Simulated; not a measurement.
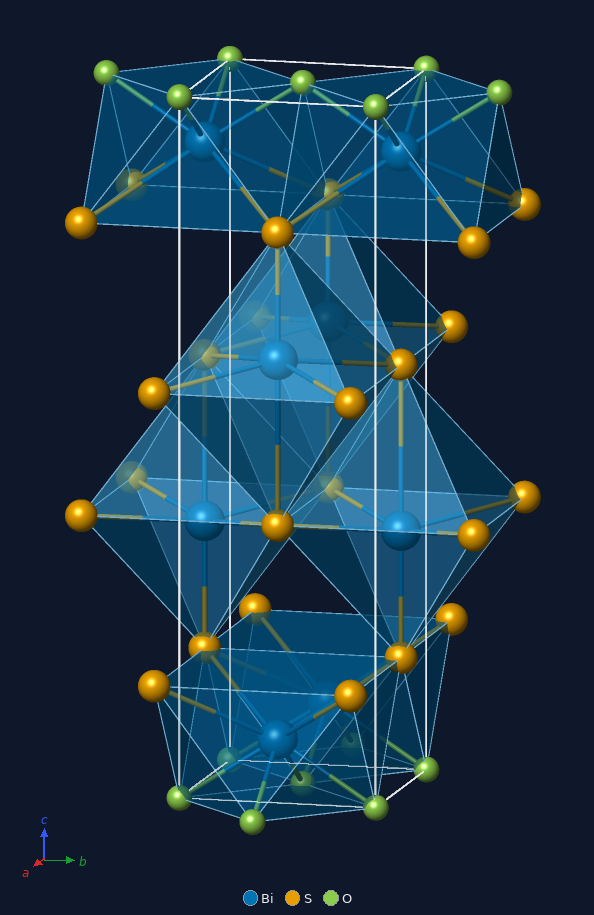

Structure drawing (polyhedral), viewed slightly off an axis. The frame is the conventional unit cell; atoms at its boundary are shown with their periodic copies. Some neighbours outside the box are added. Cell: a = 3.93 Å, b = 3.93 Å, c = 13.86 Å, α = 90.00°, β = 90.00°, γ = 90.00°.

The structure comes from a structure listed in the Materials Project. Earlier steps of the study, as a rule a relaxation of our own, may have changed the cell and positions, so they can lie some per cent off the listed ones. The program was used for an electronic-structure calculation on it.

> What can be read from this drawing?

Formula: Bi$_{2}$S$_{2}$O. The atoms follow space group P4/nmm (No. 129); the Bravais lattice is primitive tetragonal. Cell content 4 Bi, 4 S, 2 O; Z = 2. With all contacts inside bonding distance counted, the coordination numbers are Bi 6 to 8 (mean 7.0), S 5 and O 4.

Run with an electronic-structure code, DFT PBEsol, scalar-relativistic, plane waves, PAW and these settings: 420 eV cutoff, an 8×8×2 mesh of k-points, Gaussian smearing of 0.02 eV, no spin polarisation.

> Predict the gap.

A semiconductor at this level, with a gap of 0.84 eV, direct.

> Predict the Bader charges.

Bi +1.21 to +1.72 e; S -0.89 e; O -1.16 e.

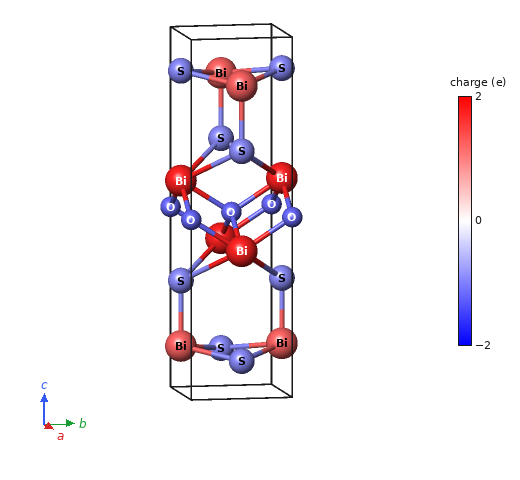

The atoms coloured by those charges. The run's cell of 10 atoms is drawn, so axes and origin can differ from the first picture.

> Has the structure come to rest?

Yes. All forces vanish to within 0.01 eV/Å. The pressure is 0.0 GPa, close to zero.

Time and hardware: a run of the PBEsol single point behind this (10 atoms in its input) took 39 s of wall time on 2 threads of AMD EPYC 9R45 (Zen 5), with a peak memory of 1.3 GiB. Command: `dft run input.yaml --threads 2 --pin off --max-ram 5120MiB --backend cpu --events-out ev --progress --plain --runs-dir out`. The host was shared, and the program was a development build.
